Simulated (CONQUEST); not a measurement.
## SnO: 7 runs along one coordinate

System: SnO (P4/nmm, 4 atoms in the cell).
Method: Kohn-Sham DFT of a periodic cell, PBEsol, PseudoDojo NC PBEsol, no spin polarisation (CONQUEST 1.3).

The 7 runs differ only in the geometry, by an even scaling of the cell at fixed fractional positions. The structure derives from a Materials Project entry.

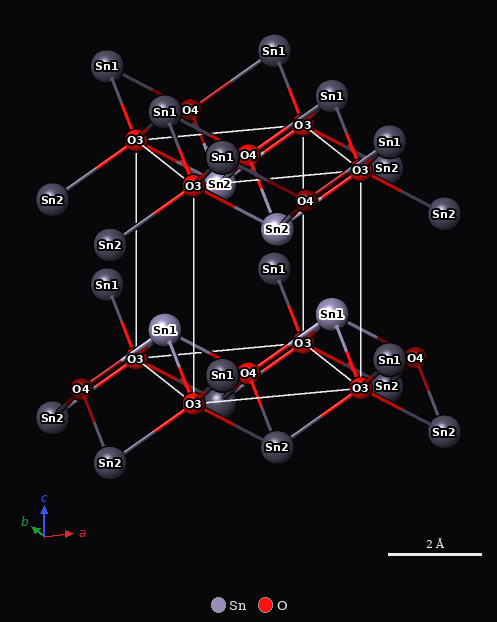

Figure 1. The structure of run 4 (ball-and-stick view of the cell of the calculation, seen at an oblique angle; neighbours outside the cell are drawn fainter; atoms are numbered from 1 in the order of the input).

## Input of run 4
```
IO.Title SnO
IO.Coordinates coords.dat
IO.FractionalAtomicCoords T
IO.Iprint 2
IO.Iprint_init 1
General.NumberOfSpecies 2
General.PseudopotentialType hamann
AtomMove.TypeOfRun static
AtomMove.FullStress T
Grid.PointsAlongX 40
Grid.PointsAlongY 40
Grid.PointsAlongZ 60
DM.SolutionMethod diagon
Diag.MPMesh T
Diag.GammaCentred T
Diag.MPMeshX 7
Diag.MPMeshY 7
Diag.MPMeshZ 6
Diag.kT 0.00183747
minE.SCTolerance 1e-6
SC.MaxIters 100
IO.AtomChargeOutput T
%block ChemicalSpeciesLabel
1 118.710 Sn
2 16.000 O
%endblock
```

Command:
```bash
OMP_NUM_THREADS=1 Conquest
```

Lattice vectors (Å) and fractional positions of run 4:
```
   3.813695    0.000000    0.000000
   0.000000    3.813695    0.000000
   0.000000    0.000000    4.886913
Sn  0.000000  0.500000  0.235374
Sn  0.500000  0.000000  0.764626
O   0.000000  0.000000  0.000000
O   0.500000  0.500000  0.000000
```

Run 5 has the same physical settings and fractional positions; its lattice vectors (Å) are:
```
   3.838952    0.000000    0.000000
   0.000000    3.838952    0.000000
   0.000000    0.000000    4.919278
```

## Results, with one run withheld

| run | volume per atom (Å³) | free energy per atom, from the lowest run given (meV) | pressure (GPa) | gap on the mesh (eV) |
| --- | --- | --- | --- | --- |
| 1 | 16.703 | 42.36 | 9.66 | 0.15 |
| 2 | 17.058 | 23.88 | 7.04 | 0.22 |
| 3 | 17.414 | 10.49 | 5.02 | 0.30 |
| 4 | 17.769 | 2.01 | 2.53 | 0.37 |
| 5 | 18.125 | ? | ? | ? |
| 6 | 18.480 | 0.00 | −1.23 | 0.49 |
| 7 | 18.835 | 3.82 | −2.43 | 0.55 |

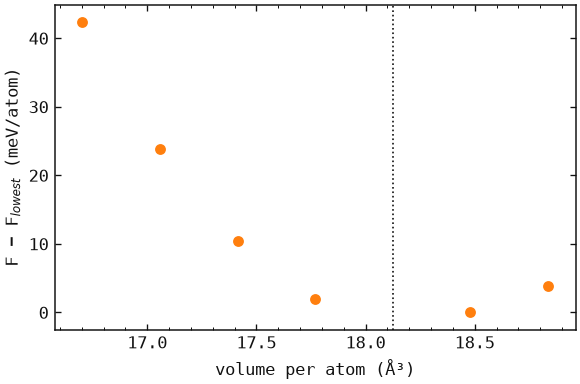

Figure 2. Free energy per atom of the runs given; the dotted line marks run 5.

Estimate the energy of run 5 from the others.

A cubic polynomial in V^(−2/3) (the Birch–Murnaghan form), fitted to the 6 runs given, misses them by at most 0.40 meV per atom. With x = V^(−2/3) − 0.14733 Å⁻², it reads F = 3.907 + 3435.5 x + 5.7511e+05 x² + 1.1107e+06 x³ (meV per atom). At run 5 it gives −1.04 meV per atom, and the run itself gives −0.92. The slope of the fit gives a pressure −dF/dV of 0.59 GPa there, and the run prints 0.43 GPa. The two needn't agree exactly: the fit is approximate, and the printed stress is taken on a finite basis. The fit has its minimum at 18.240 Å³ per atom, where V d²F/dV² gives 91.9 GPa. Cell shape and fractional positions are held, so this is the stiffness under even scaling; the relaxed bulk modulus wasn't computed and can be far lower in a crystal of layers, chains or molecules like this one. The gap on the mesh goes, without turning, from 0.15 eV in run 1 to 0.55 eV in run 7; run 5 has 0.43 eV. These are gaps of this functional on this mesh, which can miss the band edges; they aren't the measured gap.

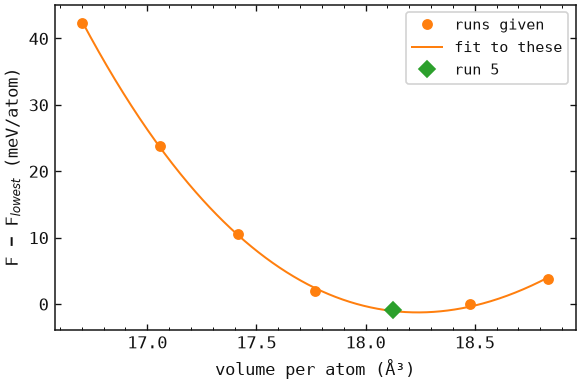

Figure 3. The fit and the withheld run.

## Some lines of the output (run 5)
```
[...]
          DFT Total Energy                 :      -190.213700001138534 Ha
          Free Energy (E-TS)               :      -190.215838977047866 Ha
          DFT Total Energy                 :      -190.210565203010276 Ha
          Free Energy (E-TS)               :      -190.214543844333434 Ha
          DFT Total Energy                 :      -190.214528843688839 Ha
          Free Energy (E-TS)               :      -190.214540474826237 Ha
          DFT Total Energy                 :      -190.214531080795211 Ha
          Free Energy (E-TS)               :      -190.214540675808678 Ha
          DFT Total Energy                 :      -190.214531604228398 Ha
          Free Energy (E-TS)               :      -190.214540697885354 Ha
          DFT Total Energy                 :      -190.214531745305010 Ha
      | Free Energy as E-TS      =      -190.214540697885354 Ha
      |* DFT total energy        =      -190.214531745305010 Ha
    force: Average pressure:      0.43031025 GPa
```

Notes: With a small basis of atomic orbitals these values can differ much from converged plane-wave results.

Timing: 7 timed runs behind this (PBEsol equation of state) took 47 to 51 s of wall time each (median 49 s), on one thread of Intel Xeon 6975P-C (Granite Rapids). The hosts were shared with other jobs, which can slow a run.
